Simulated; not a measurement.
System: Ti₃Al₅, space group P4/mmm (No. 123).

Starting cell:
```xyz
8
Lattice="3.8833 0.0000 0.0000 0.0000 3.8833 0.0000 0.0000 0.0000 8.2969" Properties=species:S:1:pos:R:3 pbc="T T T"
Ti    0.0000    0.0000    4.1484
Ti    1.9416    1.9416    0.0000
Ti    1.9416    1.9416    4.1484
Al    0.0000    1.9416    2.0937
Al    0.0000    1.9416    6.2032
Al    1.9416    0.0000    2.0937
Al    1.9416    0.0000    6.2032
Al    0.0000    0.0000    0.0000
```

Calculation: biaxial strain in the xy plane and strain along z of a crystal, fractional coordinates fixed, by plane-wave density functional theory with PAW datasets, free energies less that of the undisturbed cell, pressure positive in compression. Level: PBEsol, no spin polarisation.

wave cutoff 420 eV; k mesh 10×10×6; occupations Gaussian; smearing width 0.15 eV; k shift (0, 0, 0) (mesh steps); start relaxed.

What does the calculation give for the map of the energy change and pressure over strain zz and strain xx = yy? The grid: strain zz −0.05, −0.025, 0, 0.025, 0.05 ; strain xx = yy −0.05, −0.025, 0, 0.025, 0.05.

At the origin the energy is lower than all eight neighbouring grid points, so a minimum lies at or close to the given structure. The energy change is least, 0 meV/atom, at strain zz of 0 and strain xx = yy of 0, and largest, 148 meV/atom, at strain zz of −0.05 and strain xx = yy of −0.05. Near the origin the softest direction lies along strain zz, turned by about 19° so that strain xx = yy takes the opposite sign; the curvature across the valley is 3.8 times that along it. The pressure is least, −12.64 GPa, at strain zz of 0.05 and strain xx = yy of 0.05, and largest, 24.09 GPa, at strain zz of −0.05 and strain xx = yy of −0.05.

Energy change (meV/atom); rows strain xx = yy, columns strain zz:
```csv
,-0.05,-0.025,0,0.025,0.05
-0.05,148,105,79,69,73
-0.025,66,34,19,17,29
0,26,6,0,7,25
0.025,22,13,16,30,54
0.05,46,48,59,80,110
```

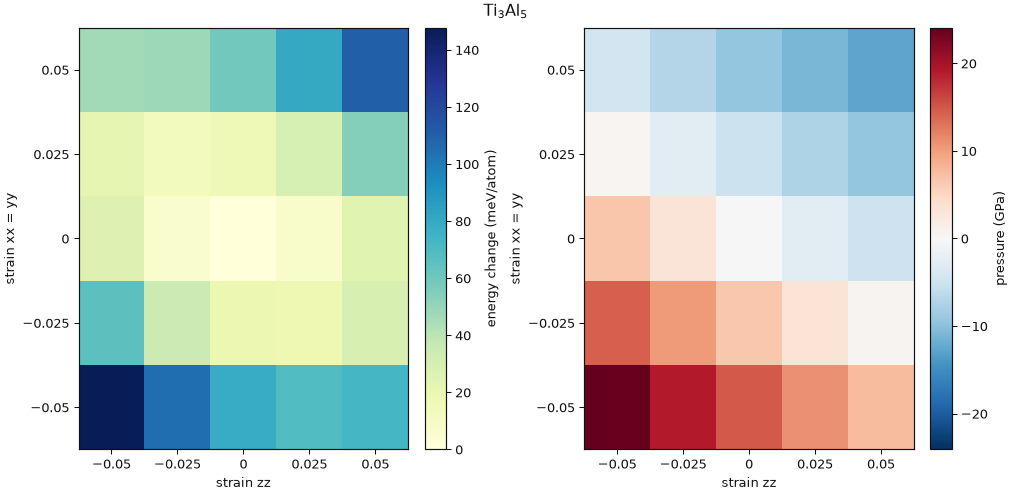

Time and hardware: 25 of the runs behind this (PBEsol single point; inputs of 8 atoms) took 7.4 to 14 s of wall time each (median 9.6 s), on 2 threads of Intel Xeon 6975P-C (Granite Rapids) or Intel Xeon Platinum 8375C (Ice Lake). Launch command: `dft run input.yaml --threads 2 --pin off --max-ram 5120MiB --backend cpu --events-out ev --progress --plain --runs-dir out`. The hosts were shared, so the times are rough. The program was a development build.
